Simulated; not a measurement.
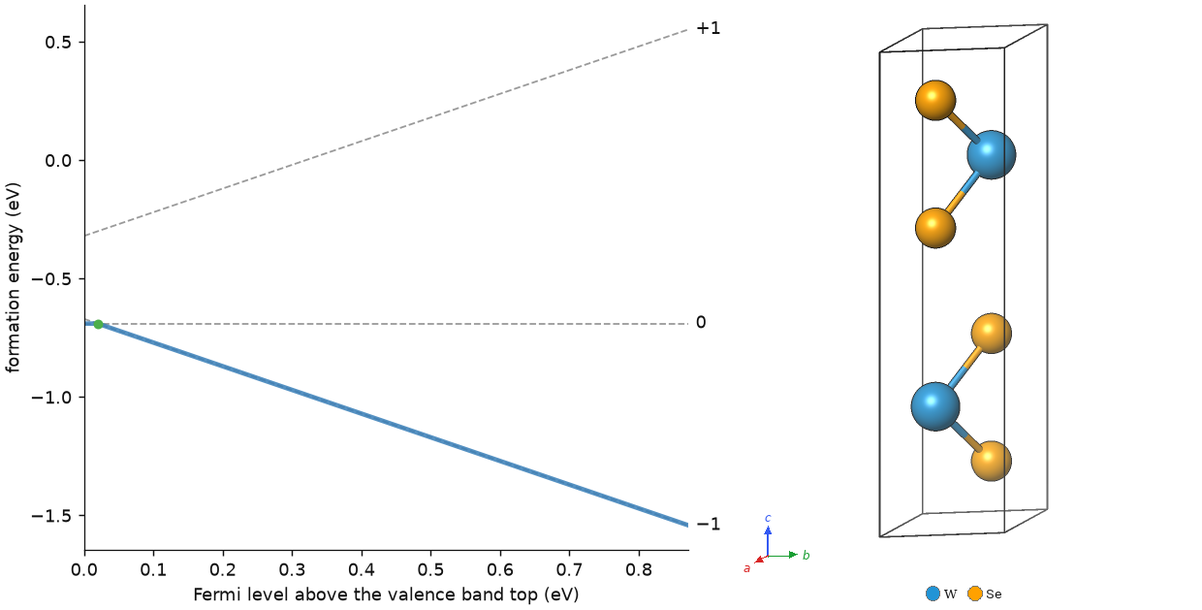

**Figure.** Formation energy of each charge state against the Fermi level for substitution (removed W, added Nb) in WSe₂. The thick line follows the lowest charge state; the axis spans the host's computed gap. The cell is drawn beside the plot.

The stable charge changes at 0.02 eV (0/−1) above the valence band top. Of the charges run, the lowest is 0 at the valence band top, −1 at mid-gap and −1 at the conduction band bottom, 0.87 eV higher. With the Fermi level at mid-gap the formation energy is −1.1 eV against the elements' standard states.

Method: charge states of a point defect in a periodic supercell, each relaxed, energies over the elements' standard states with the Fermi level at the host's valence band top, point-charge and potential alignment terms added, no band filling term, levels over that top; plane waves with PAW datasets; energies extrapolated to zero smearing. Level: PBE with D3(BJ), allowed.

```
                   setting                                                      value
   host atoms in supercell                                                         24
               wave cutoff                                                     420 eV
                    k mesh                                                      3×3×2
               occupations                                                   Gaussian
            smearing width                                                    0.01 eV
                   k shift                                   (0, 0, 0.5) (mesh steps)
        start displacement                                                     0.05 Å
               defect kind                                               substitution
           removed element                                                          W
             added element                                                         Nb
              defect place  (0.6667, 0.3333, 0.25) (fraction of the host cell vector)
                  host gap                                                   0.872 eV
static dielectric xx yy zz                                       (15.76, 15.76, 8.22)
```

Cell as given: a = 3.279 Å, b = 3.279 Å, c = 12.793 Å, α = 90.00°, β = 90.00°, γ = 120.00°; 6 atoms.

Limits of the calculation: charged cell in a neutralising background; coarse k mesh; fractional moment from partly filled bands; narrow smearing for a metal; no spin polarisation, a magnetic state may lie lower; odd k mesh can miss points on the zone edge; potential alignment in doubt; random start near the defect, other minima possible; small supercell.

Wall times with 24 atoms in the input: PBE+D3(BJ) single point, 4.4 s on 4 threads of Intel Xeon 6975P-C (Granite Rapids); PBE+D3(BJ) relaxation (3 runs), 2.9 to 20 min each on 4 threads of Arm Neoverse V2. Launch command: `dft run input.yaml --threads 4 --pin off --max-ram 10240MiB --backend cpu --events-out ev --progress --plain --runs-dir out`. This isn't a like-for-like benchmark. The machines were shared, so the times are rough. The program was a development build.
